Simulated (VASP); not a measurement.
# ZnSnSb₂: what the fields show

```xyz
16
Lattice="6.3124 0.0000 0.0000 0.0000 6.3124 0.0000 0.0000 0.0000 12.6862" Properties=species:S:1:pos:R:3 pbc="T T T"
Sb    1.5781    1.4151   11.1004
Sb    4.7343    4.5713    4.7573
Sb    1.4151    4.7343    1.5858
Sb    4.5713    1.5781    7.9288
Sb    4.8973    1.5781    1.5858
Sb    1.7411    4.7343    7.9288
Sb    1.5781    1.7411    4.7573
Sb    4.7343    4.8973   11.1004
Sn    3.1562    0.0000    3.1715
Sn    0.0000    3.1562    9.5146
Sn    0.0000    0.0000    6.3431
Sn    3.1562    3.1562    0.0000
Zn    0.0000    3.1562    3.1715
Zn    3.1562    0.0000    9.5146
Zn    0.0000    0.0000    0.0000
Zn    3.1562    3.1562    6.3431
```

Space group I-42d; a cell that goes back to a database of computed crystals (as listed there, or changed since), not necessarily the ambient phase.

Level of theory: Kohn-Sham DFT of a periodic cell, PBE, VASP PAW PBE potentials, recommended in VASP.

The density is the valence pseudo-density of a PAW calculation; it isn't the true density close to the nuclei.

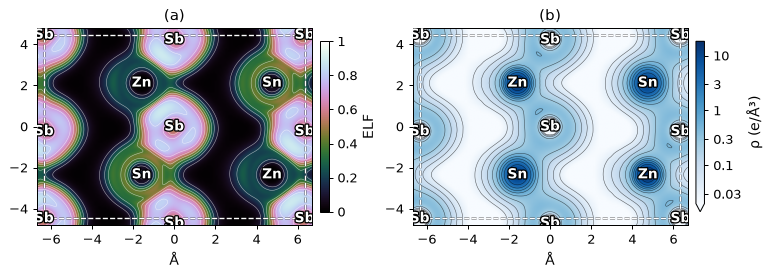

Figure 1. (a) electron localisation function; (b) valence electron density on the (110) plane of the conventional cell.

### What does the map show?

- The plane passes through Sb, Sn and Zn nuclei.
- Zn–Sb (2.65 Å): ρ at the midpoint is about 0.37 e/Å³; the ELF is about 0.75 at the midpoint.
- Sn–Sb (2.83 Å): the density is about 0.36 e/Å³ at the midpoint; the ELF is about 0.75 at the midpoint.
- Between the atoms the lowest density in this plane is 0.01 e/Å³.

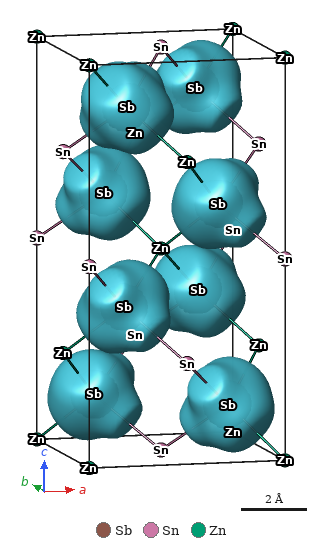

Figure 2. Isosurface of the ELF at 0.65 (cyan), seen slightly off an axis. Only the valence region is drawn (cores and ρ < 0.01 e/Å³ removed). Sticks mark near contacts.

### Describe the localisation domains.

The surface consists of eight regions wrapped around Sb (the valence shell of each), counted in one cell of 16 atoms. Any copies at cell faces, edges or corners count once.

Cost: the PBE single point behind this (8 atoms in its input) took 4.8 min of wall time on one MPI rank of AMD EPYC 9R45 (Zen 5). The host was shared with other jobs, which can slow a run.
